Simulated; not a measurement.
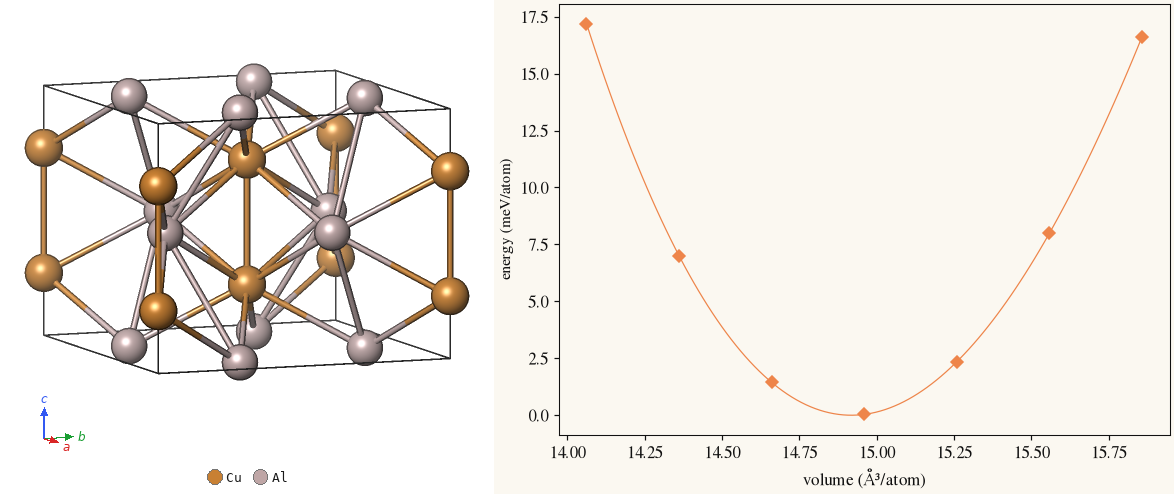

The picture above shows the energy against volume for Al₂Cu, space group I4/mcm (No. 140). The conventional cell is drawn beside the plot.

Starting cell:
```
CELL_PARAMETERS angstrom
-3.03350 3.03350 2.43850
3.03350 -3.03350 2.43850
3.03350 3.03350 -2.43850
ATOMIC_POSITIONS crystal
Cu 0.25000 0.25000 0.00000
Cu 0.75000 0.75000 0.00000
Al 0.34190 0.15810 0.50000
Al 0.84190 0.34190 0.18380
Al 0.65810 0.84190 0.50000
Al 0.15810 0.65810 0.81620
```

How it was computed, with an electronic-structure code: plane-wave DFT, no spin polarisation; energies at scaled volumes of the given cell, shape and fractions fixed, counted from the fit's minimum, third-order Birch-Murnaghan fit. Level: PBE.

- k mesh: 7×7×7
- occupations: Fermi–Dirac
- smearing width: 0.05 eV
- potentials: built-in PAW
- wave cutoff: 420 eV
- density cutoff: 1680 eV

This calculation gives: equilibrium volume 14.92 Å³/atom and bulk modulus 101 GPa.

Now the level changes from PBE to r2SCAN. The second calculation uses wave cutoff 500.0 eV. What happens?

The equilibrium volume falls from 14.92 to 14.41 Å³/atom (−3.4 %) and the bulk modulus rises from 101 to 114 GPa (+13 %).

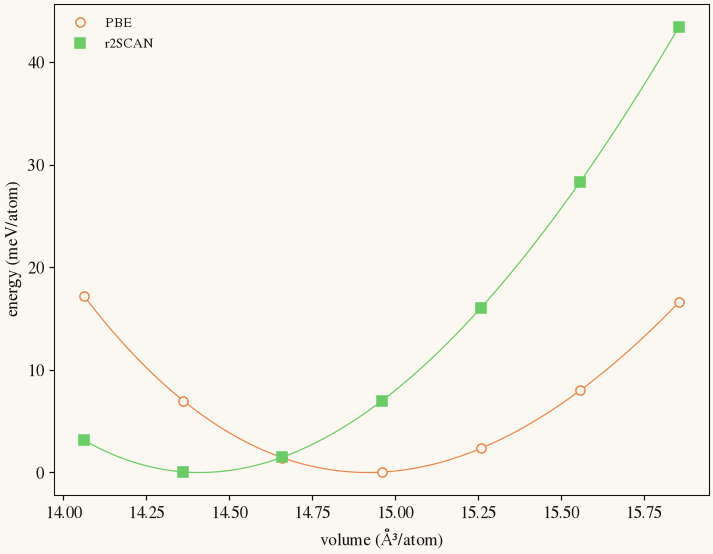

The two results together.

For both, limits of the calculation: the atomic fractions, and in a volume scan the shape, are frozen while scaling, which makes layered, chain and framework solids too stiff.

V0 and the bulk modulus come from third-order Birch–Murnaghan fits.

Wall-clock times with 6 atoms in the input: PBE single point (7 runs), 3.6 to 6.1 s each; r2SCAN single point (7 runs), 8.4 to 12 s each; PBE equation of state, 32 s; r2SCAN equation of state, 70 s. They ran on one thread of Intel Xeon at 2.3 GHz. This isn't a like-for-like benchmark. The hosts were shared, and the program was a development build.
